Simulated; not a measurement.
# Geometry relaxation, with input and output: TaN (part 2 of 2)

Continued. System: TaN (6 atoms in the cell). Method: DFT PBEsol, scalar-relativistic, plane waves, PAW, no spin polarisation; cutoff 420 eV, 12×12×12 k-mesh, Gaussian smearing of 0.1 eV. The structure derives from an entry of the Crystallography Open Database.

Geometry of the input (Å; fractional positions):
```
5.1960  0.0000  0.0000
-2.5980  4.4999  0.0000
0.0000  0.0000  2.9110
Ta 0.3333  0.6667  0.5000
Ta 0.6667  0.3333  0.5000
Ta 0.0000  0.0000  0.0000
N  0.3928  0.0000  0.0000
N  0.6071  0.6071  0.0000
N  0.0000  0.3928  0.0000
```

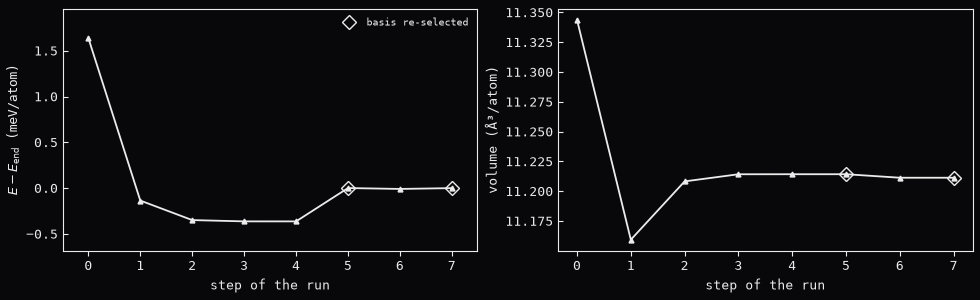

**Figure 1.** Progress of the relaxation, step by step (the first geometry is step 0 here and step 1 in the log).

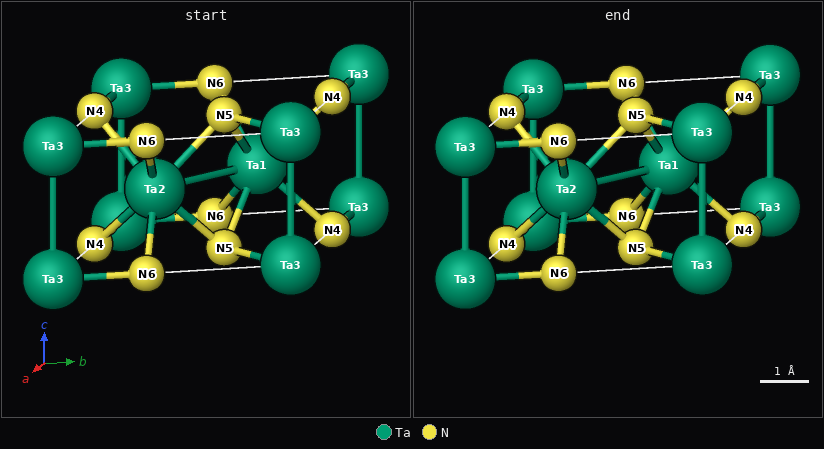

**Figure 2.** Before (left) and after (right) the relaxation, at one scale (ball-and-stick view of the cell of the calculation, seen slightly off an axis). After 5 geometry steps the energy has fallen by 1.6 meV per atom. The largest force component goes from 0.014 to under 0.0001 eV/Å. The pressure goes from −3.79 to 0.00 GPa. 1 further SCF at an unchanged geometry re-selected the plane-wave basis for the new cell. No atom moves by more than 0.005 Å relative to the cell. The drawn cell changes as follows: a = b 5.196 → 5.179 Å (−0.3 %), c 2.911 → 2.896 Å (−0.5 %); the volume changes by −1.2 %. Among the contacts that change: Ta1–Ta1 2.911 → 2.896 Å, Ta1–Ta2 3.000 → 2.990 Å, Ta1–N4 2.163 → 2.153 Å, Ta3–N4 2.041 → 2.037 Å. The space group stays P-62m (No. 189). The energy change given includes the shifts at the re-selections in mid-walk, which come without any move. A last SCF at the same geometry on a re-selected plane-wave basis shifts the energy by +0.0 meV per atom. (Atoms are counted from 1 in the order of the input.)

```
basis re-selected at this cell: Δ(F+E_penalty+E_count) = +5.330e-5 eV, ΔP = -0.001 GPa vs the last step (what re-selecting the basis moved, of the pressure what is left beyond the Pulay correction that the steps carried, after the strain that the cell walked since its last selection, with what the two solves' SCF thresholds leave and, on support functions, any second-order correction that the steps lacked; it is no measure of the basis error at this ecutwfc). This SCF's stress stands 2.08e-3 GPa from its target on what of the cell is left free (relax.cell.stress_tol is 5.00e-2 GPa) and its largest allowed force component is 1.74e-5 eV/Å (relax.f_tol is 5.00e-3 eV/Å): within both
SCF converged after 4 iterations
Free energy (F): -30562.989141 eV
Harris-Foulkes:  -30562.989141 eV  (|F-HF|=7.28e-12)
Internal energy: -30562.986913 eV  (E = F + TS)
E sigma→0 (E₀):  -30562.988027 eV
Entropy (-TS):   -0.002228 eV (-0.371 meV/atom)
Fermi energy:    19.905327 eV
--- Per-component energies (eV) ---
  E_band       = -212.403404
  E_kinetic    = 1498.828923
  E_local      = -2013.180789  (includes V_loc(G=0)·N_el)
  E_nonlocal   = 189.033094
  E_hartree    = 681.511023
  E_xc         = -833.348928
  E_vxc        = -844.525785  (∫ρ·V_xc dr)
  E_paw        = -25186.737624  (= ΣΔE_a)
  E_vpaw       = -405.581676  (= ΣTr[D̂ρ^β])
  E_aug_tail   = 0.000835  (compensation charges beyond the density's cutoff)
  E_ewald      = -4899.818683
  E_core_change = 0.725236  (= ΣΔE_core)
  E_smearing   = -0.002228  (= −TS)
  E_closure    = -0.000000  (closes the sum)
  Σ components = -30562.989141   (vs F -30562.989141, Δ=0.00e0)
--- Forces (eV/Å), atoms counted from 1 ---
  atom   1  Ta     0.00000000    -0.00000000     0.00000000
  atom   2  Ta    -0.00000000     0.00000000     0.00000000
  atom   3  Ta    -0.00000000     0.00000000     0.00000000
  atom   4  N     -0.00001736     0.00000000     0.00000000
  atom   5  N      0.00000868     0.00001503     0.00000000
  atom   6  N      0.00000868    -0.00001503     0.00000000
  max |Σ_I F_I| component: 8.80e-17 eV/Å
--- Stress (GPa, compression-positive) ---
       -0.002077      -0.000000       0.000000
       -0.000000      -0.002077       0.000000
        0.000000       0.000000      -0.000497
  P = ⅓ Tr σ = -0.0016 GPa (-0.016 kbar)
--- Band table (eV; the first three rows and the last of 133) ---
  k-point 0: bands = ["-49.4538", "-49.4062", "-48.8275", "-16.3067", "-16.3067", "-15.9429", "-15.9429", "-15.7518", "-15.6374", "-15.5055", "-15.5055", "-14.8526", "1.4321", "4.2296", "4.2296", "10.3229", "13.1851", "13.1851", "13.2703", "14.0109", "14.0109", "14.7517", "14.7517", "15.5473", "16.4875", "17.8717", "18.8863", "18.8863", "20.4150", "20.4150", "21.6649", "21.7778", "21.7778"]
  k-point 1: bands = ["-49.4506", "-49.4030", "-48.8247", "-16.2961", "-16.2961", "-15.9318", "-15.9318", "-15.8169", "-15.6954", "-15.5048", "-15.5048", "-14.9021", "1.5693", "4.1899", "4.1899", "10.5622", "13.0579", "13.0579", "13.3931", "13.9401", "13.9401", "14.7312", "14.7312", "15.1409", "16.7403", "18.2257", "18.5473", "18.5473", "20.8394", "20.8394", "21.7808", "21.8308", "21.8308"]
  k-point 2: bands = ["-49.4416", "-49.3944", "-48.8170", "-16.2672", "-16.2672", "-15.9911", "-15.9004", "-15.9004", "-15.8510", "-15.5037", "-15.5037", "-15.0354", "1.9532", "4.0785", "4.0785", "11.2355", "12.7047", "12.7047", "13.4998", "13.8714", "13.8714", "14.4800", "14.5596", "14.5596", "17.4875", "18.1390", "18.1390", "19.0487", "21.2833", "21.2833", "21.8184", "21.8184", "22.1225"]
  k-point 132: bands = ["-49.3821", "-49.3821", "-48.7857", "-16.5719", "-16.5719", "-16.2158", "-15.9500", "-15.9500", "-15.7007", "-15.5277", "-15.5033", "-15.5033", "3.2475", "3.9716", "3.9716", "11.5940", "11.5940", "12.4314", "12.4314", "12.7892", "12.9392", "13.1535", "15.7803", "15.7803", "17.2218", "17.2218", "18.1096", "22.3728", "22.3728", "22.4220", "22.4671", "22.4671", "23.6327"]
--- Relaxed structure (6 steps of the walk, 6 accepted, 2 SCFs on fresh bases) ---
  F+E_penalty+E_count = -30562.98914087 eV   max|allowed force component| = 1.736e-5 eV/Å   (the final SCF, on the basis selected at the relaxed cell)
  cell:  # Å, volume = 67.2678 Å³
    - [5.178920872134679, -2.8772734916635688e-11, 0.0]
    - [-2.5894604360424216, 4.485077039472478, 0.0]
    - [0.0, 0.0, 2.895997270552321]
  atoms:
    - { symbol: Ta, position: [0.33333333333333326, 0.6666666666666665, 0.4999999999999999] }
    - { symbol: Ta, position: [0.6666666666666665, 0.3333333333333333, 0.4999999999999999] }
    - { symbol: Ta, position: [2.4254966623956393e-20, 3.112152563338102e-20, 0.0] }
    - { symbol: N, position: [0.39337094151285534, 5.932791384823202e-22, 0.0] }
    - { symbol: N, position: [0.6066290584871445, 0.6066290584871445, 0.0] }
    - { symbol: N, position: [2.7755575615628914e-17, 0.3933709415128554, 0.0] }
```

Trajectory as extended XYZ (Å, eV, eV/Å), 8 frames, from step=1 to step=8:
```
6
Lattice="5.1960 0.0000 0.0000 -2.5980 4.4999 0.0000 0.0000 0.0000 2.9110" Properties=species:S:1:pos:R:3:forces:R:3 step=1 energy=-30562.97931 pressure_GPa=-3.79
Ta    0.0000    2.9999    1.4555    0.0000   0.0000   0.0000
Ta    2.5980    1.5000    1.4555    0.0000   0.0000   0.0000
Ta    0.0000    0.0000    0.0000    0.0000   0.0000   0.0000
N     2.0412    0.0000    0.0000    0.0144   0.0000   0.0000
N     1.5774    2.7321    0.0000   -0.0072  -0.0125   0.0000
N    -1.0206    1.7678    0.0000   -0.0072   0.0125   0.0000
6
Lattice="5.1753 0.0000 0.0000 -2.5877 4.4820 0.0000 0.0000 0.0000 2.8866" Properties=species:S:1:pos:R:3:forces:R:3 step=2 energy=-30562.98996 pressure_GPa=1.73
Ta    0.0000    2.9880    1.4433    0.0000   0.0000   0.0000
Ta    2.5877    1.4940    1.4433    0.0000   0.0000   0.0000
Ta    0.0000    0.0000    0.0000    0.0000   0.0000   0.0000
N     2.0339    0.0000    0.0000    0.0429   0.0000   0.0000
N     1.5707    2.7205    0.0000   -0.0214  -0.0371   0.0000
N    -1.0170    1.7614    0.0000   -0.0214   0.0371   0.0000
6
Lattice="5.1756 0.0000 0.0000 -2.5878 4.4822 0.0000 0.0000 0.0000 2.8990" Properties=species:S:1:pos:R:3:forces:R:3 step=3 energy=-30562.99124 pressure_GPa=0.11
Ta    0.0000    2.9881    1.4495    0.0000   0.0000   0.0000
Ta    2.5878    1.4941    1.4495    0.0000   0.0000   0.0000
Ta    0.0000    0.0000    0.0000    0.0000   0.0000   0.0000
N     2.0364    0.0000    0.0000    0.0006   0.0000   0.0000
N     1.5696    2.7186    0.0000   -0.0003  -0.0005   0.0000
N    -1.0182    1.7636    0.0000   -0.0003   0.0005   0.0000
6
Lattice="5.1795 0.0000 0.0000 -2.5897 4.4855 0.0000 0.0000 0.0000 2.8962" Properties=species:S:1:pos:R:3:forces:R:3 step=4 energy=-30562.99132 pressure_GPa=-0.05
Ta    0.0000    2.9904    1.4481    0.0000   0.0000   0.0000
Ta    2.5897    1.4952    1.4481    0.0000   0.0000   0.0000
Ta    0.0000    0.0000    0.0000    0.0000   0.0000   0.0000
N     2.0377    0.0000    0.0000   -0.0064   0.0000   0.0000
N     1.5709    2.7208    0.0000    0.0032   0.0055   0.0000
N    -1.0189    1.7647    0.0000    0.0032  -0.0055   0.0000
6
Lattice="5.1795 0.0000 0.0000 -2.5897 4.4855 0.0000 0.0000 0.0000 2.8962" Properties=species:S:1:pos:R:3:forces:R:3 step=5 energy=-30562.99132 pressure_GPa=-0.03
Ta    0.0000    2.9904    1.4481    0.0000   0.0000   0.0000
Ta    2.5897    1.4952    1.4481    0.0000   0.0000   0.0000
Ta    0.0000    0.0000    0.0000    0.0000   0.0000   0.0000
N     2.0371    0.0000    0.0000    0.0047   0.0000   0.0000
N     1.5712    2.7213    0.0000   -0.0024  -0.0041   0.0000
N    -1.0186    1.7642    0.0000   -0.0024   0.0041   0.0000
6
Lattice="5.1795 0.0000 0.0000 -2.5897 4.4855 0.0000 0.0000 0.0000 2.8962" Properties=species:S:1:pos:R:3:forces:R:3 step=6 energy=-30562.98914 pressure_GPa=-0.08
Ta    0.0000    2.9904    1.4481    0.0000   0.0000   0.0000
Ta    2.5897    1.4952    1.4481    0.0000   0.0000   0.0000
Ta    0.0000    0.0000    0.0000    0.0000   0.0000   0.0000
N     2.0371    0.0000    0.0000    0.0046   0.0000   0.0000
N     1.5712    2.7213    0.0000   -0.0023  -0.0040   0.0000
N    -1.0186    1.7642    0.0000   -0.0023   0.0040   0.0000
6
Lattice="5.1789 0.0000 0.0000 -2.5895 4.4851 0.0000 0.0000 0.0000 2.8960" Properties=species:S:1:pos:R:3:forces:R:3 step=7 energy=-30562.98919 pressure_GPa=-0.00
Ta    0.0000    2.9901    1.4480    0.0000   0.0000   0.0000
Ta    2.5895    1.4950    1.4480    0.0000   0.0000   0.0000
Ta    0.0000    0.0000    0.0000    0.0000   0.0000   0.0000
N     2.0372    0.0000    0.0000    0.0000   0.0000   0.0000
N     1.5708    2.7208    0.0000    0.0000   0.0000   0.0000
N    -1.0186    1.7643    0.0000    0.0000   0.0000   0.0000
6
Lattice="5.1789 0.0000 0.0000 -2.5895 4.4851 0.0000 0.0000 0.0000 2.8960" Properties=species:S:1:pos:R:3:forces:R:3 step=8 energy=-30562.98914 pressure_GPa=-0.00
Ta    0.0000    2.9901    1.4480    0.0000   0.0000   0.0000
Ta    2.5895    1.4950    1.4480    0.0000   0.0000   0.0000
Ta    0.0000    0.0000    0.0000    0.0000   0.0000   0.0000
N     2.0372    0.0000    0.0000    0.0000   0.0000   0.0000
N     1.5708    2.7208    0.0000    0.0000   0.0000   0.0000
N    -1.0186    1.7643    0.0000    0.0000   0.0000   0.0000
```

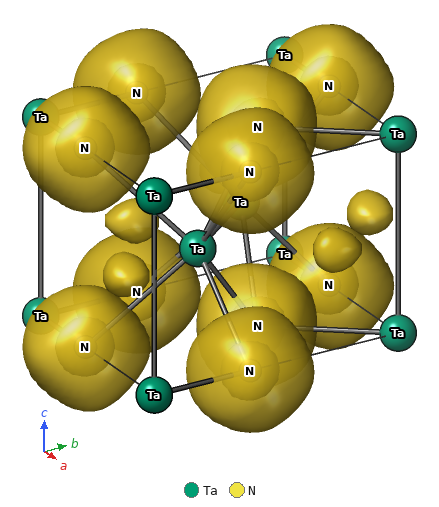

**Figure 3.** Isosurface of the ELF at 0.65 (yellow), seen slightly off an axis. Core shells and regions of very low density are left out. Sticks mark near contacts. The outline is the cell set on symmetry axes. Along the contacts the grid gives the following. Ta–N (2.04 Å): the ELF is about 0.30 at the midpoint (no shared pair; the contact is polar). Ta–Ta (2.90 Å): the ELF is about 0.25 at the midpoint; no shared electron pair. The plotted fields are those of the smooth pseudo-waves, so they aren't physical inside the PAW spheres.

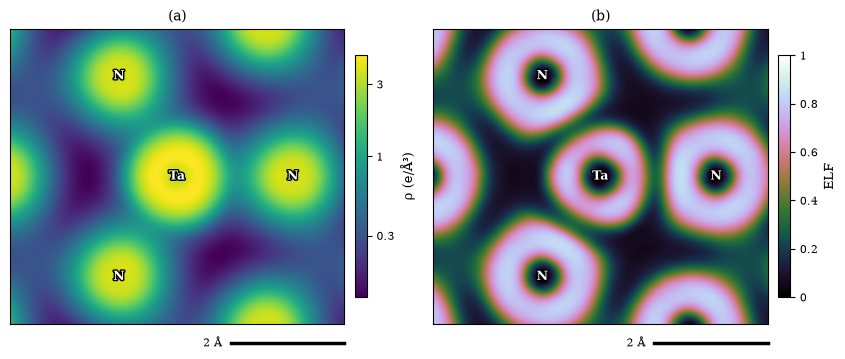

**Figure 4.** (a) valence charge density (pseudo); (b) ELF on the (001) plane of the conventional cell. Ta–N (2.04 Å): the density is about 0.88 e/Å³ at the midpoint; the ELF is about 0.30 at the midpoint; a polar contact without a shared pair, in a metal. Away from the nuclei the density in this plane falls to 0.12 e/Å³ at its lowest. The strong features right at Ta lie inside the PAW spheres (semicore, d or f shells) and say nothing about bonding.

Key numbers:

```json
{"quantity": "outcome", "value": "converged"}
{"quantity": "space group (tolerance 0.01 Å)", "value": "P-62m (189)"}
{"quantity": "electrons treated", "value": "54"}
{"quantity": "free energy", "value": "−30562.9891 eV"}
{"quantity": "Fermi energy", "value": "19.905 eV"}
{"quantity": "gap on the k-point mesh", "value": "none (metallic)"}
{"quantity": "pressure", "value": "0.00 GPa"}
{"quantity": "final volume", "value": "67.27 Å³"}
{"quantity": "largest force (length of the vector) at the end", "value": "under 0.001 eV/Å"}
{"quantity": "final cell", "value": "a = 5.179 Å, b = 5.179 Å, c = 2.896 Å, α = 90.00°, β = 90.00°, γ = 120.00°"}
{"quantity": "wall time", "value": "54 s (CPU time 1.8 min)"}
{"quantity": "peak memory", "value": "0.56 GiB"}
```

Notes:

Spin–orbit coupling is left out, which matters for Ta.
